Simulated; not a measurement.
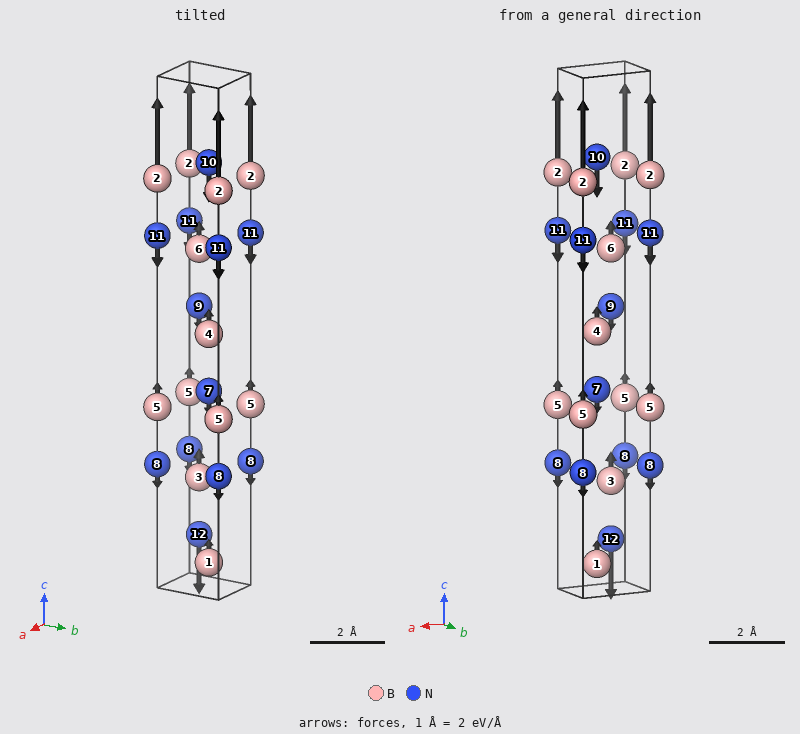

The figure gives a spheres-only picture of the atoms, viewed slightly off an axis and from a general direction. Thin lines show the simulation cell, with boundary atoms drawn in all their periodic places. The arrows are the computed forces on the atoms.

System: BN. The calculation used an electronic-structure code, DFT PBE, scalar-relativistic, plane waves, PAW, with plane waves up to 420 eV, a 10×10×2 mesh of k-points, Gaussian smearing of 0.05 eV, no spin polarisation.

Is the structure at rest?

Answer. No. The atoms still feel forces of up to about 3.7 eV/Å, far above a usual threshold of 0.01 to 0.03 eV/Å.

Which atom carries the strongest force?

Answer. B2, about 3.7 eV/Å.

Starting structure: a structure listed in the Materials Project. The cell was then strained or its atoms displaced on purpose. It went into a calculation with the program.

The PBE single point behind this (12 atoms in its input) took 3.8 s of wall time on 2 threads of AMD EPYC 7R43 (Zen 3), with a peak memory of 0.38 GiB. The host was shared, so the time is rough. The program was a development build.
